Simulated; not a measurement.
**What a change does: single-point calculation on ZrPt**

System: ZrPt (Cmcm, 4 atoms in the cell).
Method of the first run: DFT PBE, scalar-relativistic, plane waves, PAW, no spin polarisation.

The structure derives from a Materials Project entry. Text and figures count atoms from 1; the logs count them from 0 in places.

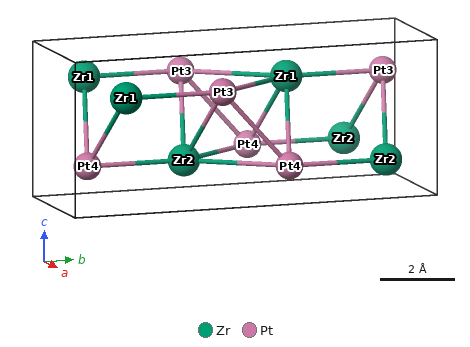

Fig. 1: The input geometry (ball-and-stick view of the cell 2 times as large as that of the calculation, set on its symmetry axes, seen slightly off an axis; atoms are numbered from 1 in the order of the input). Near neighbours in the crystal (not all of them lie inside the picture): Zr has 7 Pt at 2.77 to 2.98 Å; Pt has 2 Pt at 2.88 Å and 7 Zr at 2.77 to 2.98 Å.

Input, the first run:
```yaml
crystal:
  lattice:
    - [3.43332512, 0.0, 0.0]
    - [0.0, 0.0, -4.2824315]
    - [-1.71666256, 5.203407515, 0.0]
  atoms:
    - { symbol: Zr, position: [0.14125016, 0.25, 0.28250032] }
    - { symbol: Zr, position: [0.85874984, 0.75, 0.71749968] }
    - { symbol: Pt, position: [0.40773512, 0.25, 0.81547024] }
    - { symbol: Pt, position: [0.59226488, 0.75, 0.18452976] }
basis:
  ecutwfc: 420
  fft_grid_basis: typed
kpoints:
  mp_grid: { grid: [10, 8, 10] }
hamiltonian:
  xc: pbe
  pseudopotentials: { kind: paw }
scf:
  occupations: { method: gaussian, width: 0.05 }
output:
  forces: true
  stress: true
  eigenvalues: true
  bader: true
  write_density: true
  volumetric_format: npy
  elf: true
```

Launched with:
```bash
dft run input.yaml --threads 1 --pin off --max-ram 2560MiB --backend cpu --events-out ev --progress --plain --runs-dir out
```

Hardware: 1 thread of Arm Neoverse N1, 98 GiB of memory available, shared host.

Output, shortened to warnings, some set-up lines, iterations and results (the first run):
```
Basis set: ecut = 420 eV, 1491 PW (Γ), exchange–correlation on 48×60×80 points (8 copies of the dense FFT grid, shifted against one another)
Symmetry: 8 space group operations
k-points: 155 of 800
Initial density: superposition of atomic densities (neutral atoms: chi_scale 0, normalization atom), corrected by the library's trained network
[...]
SCF iter   1: F=—  HF=-33418.105409 eV  |F-HF|=—  |Δ(HF+E_count)|=         —  Δρ=4.69e-3  dr2=1.11e-2  ethr=1.77e-3  ⟨swp⟩=5.0  Hψ=17641  notcnv=0
SCF iter   2: F=—  HF=-33418.105795 eV  |F-HF|=—  |Δ(HF+E_count)|=   3.86e-4  Δρ=2.75e-3  dr2=4.00e-3  ethr=1.85e-5  ⟨swp⟩=2.0  Hψ=8563  notcnv=0
SCF iter   3: F=—  HF=-33418.105143 eV  |F-HF|=—  |Δ(HF+E_count)|=   6.52e-4  Δρ=5.11e-4  dr2=3.12e-4  ethr=6.66e-6  ⟨swp⟩=2.8  Hψ=9066  notcnv=0
SCF iter   4: F=—  HF=-33418.105122 eV  |F-HF|=—  |Δ(HF+E_count)|=   2.14e-5  Δρ=2.19e-4  dr2=4.00e-5  ethr=5.20e-7  ⟨swp⟩=2.0  Hψ=7091  notcnv=0
SCF iter   5: F=—  HF=-33418.105132 eV  |F-HF|=—  |Δ(HF+E_count)|=   1.04e-5  Δρ=5.36e-5  dr2=3.88e-6  ethr=6.67e-8  ⟨swp⟩=2.0  Hψ=7368  notcnv=0
SCF iter   6: F=—  HF=-33418.105132 eV  |F-HF|=—  |Δ(HF+E_count)|=   4.12e-7  Δρ=1.42e-5  dr2=2.51e-7  ethr=6.46e-9  ⟨swp⟩=2.1  Hψ=7048  notcnv=0
SCF iter   7: F=-33418.105132 eV  HF=-33418.105132 eV  |F-HF|=8.59e-9  |Δ(HF+E_count)|=   2.08e-8  Δρ=3.50e-6  dr2=1.57e-8  ethr=1.67e-10  ⟨swp⟩=6.9  Hψ=22054  notcnv=0
SCF 1 converged in 7 iterations: F = -33418.105132 eV  dr2 = 1.57e-8
SCF converged after 7 iterations
Free energy (F): -33418.105132 eV
Harris-Foulkes:  -33418.105132 eV  (|F-HF|=8.59e-9)
Internal energy: -33418.103073 eV  (E = F + TS)
E sigma→0 (E₀):  -33418.104102 eV
Entropy (-TS):   -0.002059 eV (-0.515 meV/atom)
Fermi energy:    17.963655 eV
--- Per-component energies (eV) ---
  E_band       = -579.957768
  E_kinetic    = 1944.019244
  E_local      = -5066.496921  (includes V_loc(G=0)·N_el)
  E_nonlocal   = 553.534941
  E_hartree    = 1860.198764
  E_xc         = -850.552242
  E_vxc        = -992.254716  (∫ρ·V_xc dr)
  E_paw        = -24815.420470  (= ΣΔE_a)
  E_vpaw       = -739.153093  (= ΣTr[D̂ρ^β])
  E_aug_tail   = 0.000451  (compensation charges beyond the density's cutoff)
  E_ewald      = -7043.386841
  E_smearing   = -0.002059  (= −TS)
  E_closure    = 0.000000  (closes the sum)
  Σ components = -33418.105132   (vs F -33418.105132, Δ=0.00e0)
--- Forces (eV/Å), atoms counted from 1 ---
  atom   1  Zr     0.00000000     0.05056830     0.00000000
  atom   2  Zr     0.00000000    -0.05056830     0.00000000
  atom   3  Pt     0.00000000     0.02123810     0.00000000
  atom   4  Pt     0.00000000    -0.02123810     0.00000000
  max |Σ_I F_I| component: 0.00e0 eV/Å
--- Stress (GPa, compression-positive) ---
        2.093836       0.000000       0.000000
        0.000000       1.923351       0.000000
        0.000000       0.000000       2.622937
  P = ⅓ Tr σ = 2.2134 GPa (22.134 kbar)
--- Bader charges: 4 sites ---
  site symbol  charge [e]  shift [e]
     0     Zr      1.6797     0.0005
     1     Zr      1.6797     0.0005
     2     Pt     -1.6797     0.0005
     3     Pt     -1.6797     0.0005
  estimated error of the sums over rays = 8.3e-4 e
```

The second run used a changed input.

The two runs side by side:

| quantity | the first run | the second run |
| --- | --- | --- |
| outcome | converged | converged |
| free energy per atom (eV) | −8354.5263 | −8354.9747 |
| energy per atom, smearing taken to zero (eV) | −8354.5260 | −8354.9745 |
| gap on the mesh (eV) | 0.00 | 0.00 |
| pressure (GPa) | 2.21 | 2.87 |
| largest force (eV/Å) | 0.051 | 0.076 |
| SCF iterations | 7 | 7 |
| irreducible k-points | 155 | 155 |
| plane waves at Γ | 1491 | 1491 |
| wall time (shared host) | 82 s | 73 s |

What was changed in the input?

The change (lines with − go, lines with + come):
```diff
+total_charge: 0.1
-  elf: true
```

The total energies belong to different systems, so their difference says nothing on which is more stable or more accurate. The pressure goes from 2.21 to 2.87 GPa. The largest force goes from 0.051 to 0.076 eV/Å. A charged cell is computed with a uniform neutralising background, so its energy and pressure depend on the cell and aren't those of a real crystal. The number of SCF iterations is the same.

Output, shortened to warnings, some set-up lines, iterations and results (the second run):
```
Basis set: ecut = 420 eV, 1491 PW (Γ), exchange–correlation on 48×60×80 points (8 copies of the dense FFT grid, shifted against one another)
Symmetry: 8 space group operations
k-points: 155 of 800
Initial density: superposition of atomic densities (neutral atoms scaled as one to the charged cell's electrons: chi_scale 0, normalization atom), corrected by the library's trained network
[...]
SCF iter   1: F=—  HF=-33419.918807 eV  |F-HF|=—  |Δ(HF+E_count)|=         —  Δρ=1.00e-2  dr2=1.25e-1  ethr=1.77e-3  ⟨swp⟩=5.0  Hψ=17621  notcnv=0
SCF iter   2: F=—  HF=-33419.899488 eV  |F-HF|=—  |Δ(HF+E_count)|=   1.93e-2  Δρ=3.06e-3  dr2=5.76e-3  ethr=2.09e-4  ⟨swp⟩=2.3  Hψ=9069  notcnv=0  defer=230
SCF iter   3: F=—  HF=-33419.899181 eV  |F-HF|=—  |Δ(HF+E_count)|=   3.07e-4  Δρ=1.79e-3  dr2=2.45e-3  ethr=9.62e-6  ⟨swp⟩=1.0  Hψ=5340  notcnv=0  defer=230
SCF iter   4: F=—  HF=-33419.898886 eV  |F-HF|=—  |Δ(HF+E_count)|=   2.94e-4  Δρ=3.13e-4  dr2=1.38e-4  ethr=4.09e-6  ⟨swp⟩=2.3  Hψ=8349  notcnv=0  defer=230
SCF iter   5: F=—  HF=-33419.898872 eV  |F-HF|=—  |Δ(HF+E_count)|=   1.49e-5  Δρ=7.79e-5  dr2=6.84e-6  ethr=2.30e-7  ⟨swp⟩=2.1  Hψ=7568  notcnv=0  defer=230
SCF iter   6: F=—  HF=-33419.898884 eV  |F-HF|=—  |Δ(HF+E_count)|=   1.25e-5  Δρ=2.10e-5  dr2=4.65e-7  ethr=1.14e-8  ⟨swp⟩=2.0  Hψ=7283  notcnv=0  defer=230
SCF iter   7: F=-33419.898884 eV  HF=-33419.898884 eV  |F-HF|=2.91e-9  |Δ(HF+E_count)|=   3.41e-8  Δρ=3.38e-6  dr2=1.03e-8  ethr=1.67e-10  ⟨swp⟩=7.7  Hψ=22007  notcnv=0
SCF 1 converged in 7 iterations: F = -33419.898884 eV  dr2 = 1.03e-8
SCF converged after 7 iterations
Free energy (F): -33419.898884 eV
Harris-Foulkes:  -33419.898884 eV  (|F-HF|=2.91e-9)
Internal energy: -33419.896807 eV  (E = F + TS)
E sigma→0 (E₀):  -33419.897846 eV
Entropy (-TS):   -0.002077 eV (-0.519 meV/atom)
Fermi energy:    17.911388 eV
--- Per-component energies (eV) ---
  E_band       = -581.652370
  E_kinetic    = 1941.746023
  E_local      = -5066.669123  (includes V_loc(G=0)·N_el)
  E_nonlocal   = 553.060158
  E_hartree    = 1859.857703
  E_xc         = -849.409058
  E_vxc        = -990.750965  (∫ρ·V_xc dr)
  E_paw        = -24815.096121  (= ΣΔE_a)
  E_vpaw       = -738.756744  (= ΣTr[D̂ρ^β])
  E_aug_tail   = 0.000451  (compensation charges beyond the density's cutoff)
  E_ewald      = -7043.386841
  E_smearing   = -0.002077  (= −TS)
  E_closure    = 0.000000  (closes the sum)
  E_deformation_potential = 2.489588  (in the stress; not in F)
  Σ components = -33419.898884   (vs F -33419.898884, Δ=0.00e0)
--- Forces (eV/Å), atoms counted from 1 ---
  atom   1  Zr     0.00000000     0.07597223     0.00000000
  atom   2  Zr     0.00000000    -0.07597223     0.00000000
  atom   3  Pt     0.00000000     0.01405367     0.00000000
  atom   4  Pt     0.00000000    -0.01405367     0.00000000
  max |Σ_I F_I| component: 0.00e0 eV/Å
--- Stress (GPa, compression-positive) ---
        2.841485       0.000000       0.000000
        0.000000       2.408697       0.000000
        0.000000       0.000000       3.357029
  P = ⅓ Tr σ = 2.8691 GPa (28.691 kbar)
--- Bader charges: 4 sites ---
  site symbol  charge [e]  shift [e]
     0     Zr      1.6997     0.0005
     1     Zr      1.6997     0.0005
     2     Pt     -1.6497     0.0005
     3     Pt     -1.6497     0.0005
  estimated error of the sums over rays = 8.2e-4 e
```

For both runs: Spin–orbit coupling is left out, which matters for Pt.
